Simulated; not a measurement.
System: TiRh, space group Pm-3m (No. 221).

Structure:
```
CELL_PARAMETERS angstrom
3.11520 0.00000 0.00000
0.00000 3.11520 0.00000
0.00000 0.00000 3.11520
ATOMIC_POSITIONS crystal
Rh 0.00000 0.00000 0.00000
Ti 0.50000 0.50000 0.50000
```

How it was computed, with an electronic-structure code: plane-wave DFT, no spin polarisation; energies at scaled volumes of the given cell, shape and fractions fixed, counted from the fit's minimum, third-order Birch-Murnaghan fit. Level: PBEsol.

```tsv
setting	value
k mesh	9×9×9
occupations	Fermi–Dirac
smearing width	0.05 eV
potentials	built-in PAW
wave cutoff	420 eV
density cutoff	1680 eV
```

Predict the energy and pressure against volume. The volume takes the values 14.21, 14.51, 14.81, 15.12, 15.42, 15.72, 16.02 Å³/atom.

A third-order Birch–Murnaghan fit gives V0 = 14.49 Å³/atom, B0 = 208 GPa and B′ = 4.5. The energy is 3.67 meV/atom at volume 14.21 Å³/atom and 87.40 meV/atom at 16.02 Å³/atom; the lowest computed point is at volume 14.51 Å³/atom (0.02 meV/atom), and no other minimum shows. The pressure falls from 4.25 GPa at volume 14.21 Å³/atom to −16.68 GPa at 16.02 Å³/atom, and changes sign near 14.49 Å³/atom.

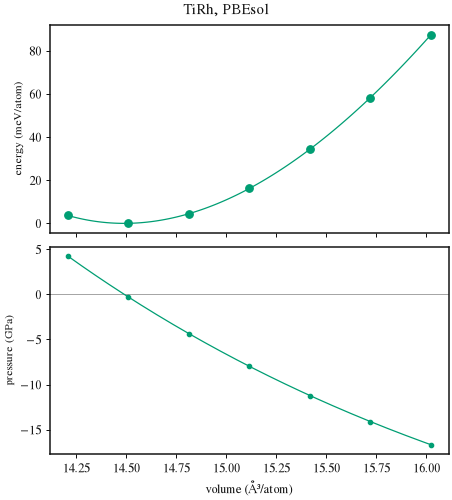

Run time: a run of the PBEsol equation of state behind this (2 atoms in its input) needed 8.7 s of wall time on one thread of Intel Xeon at 2.3 GHz. The host was shared with other jobs. The program was a development build.
